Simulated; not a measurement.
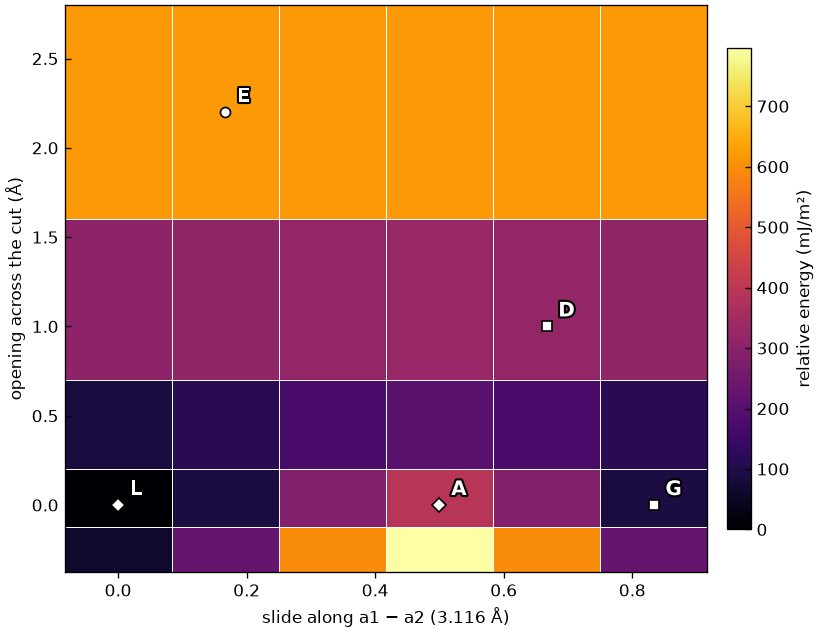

MoS₂ (R3m, No. 160; 9 atoms in the cell). Rigid slide and opening across a plane, one cut a cell; the plane is (0 0 −1) of the conventional cell, and the faces at the cut hold S and S. Coordinates scanned: (1) slide along a1 − a2 (3.116 Å); (2) opening across the cut. Nothing is relaxed (rigid halves). Grid: 6 × 5 points; 20 points were computed and 10 follow by symmetry. Points are written as (first, second). All energies are given in mJ/m² relative to the lowest grid point. The calculation used DFT PBEsol+D3(BJ), scalar-relativistic, plane waves, PAW. Settings: cutoff 420 eV, k-mesh 12×12×2 in the order of the run's cell vectors, gaussian smearing 0.05 eV, no spin polarisation.

In the figure: one coloured cell a grid point, lettered points.

Rank the lettered points by energy, lowest first.

Answer. L (0 mJ/m²), G (90 mJ/m²), D (321 mJ/m²), A (391 mJ/m²), E (617 mJ/m²).

PAW datasets: the set soft_1.

Time and hardware: the run behind this (9 atoms in its input) needed 26 min (wall time) on 2 threads of Arm Neoverse N1. Launch command: `dft run input.yaml --threads 2 --pin off --max-ram 4096MiB --backend cpu --events-out ev --progress --plain --runs-dir out`. The host was shared, and the program was a development build.
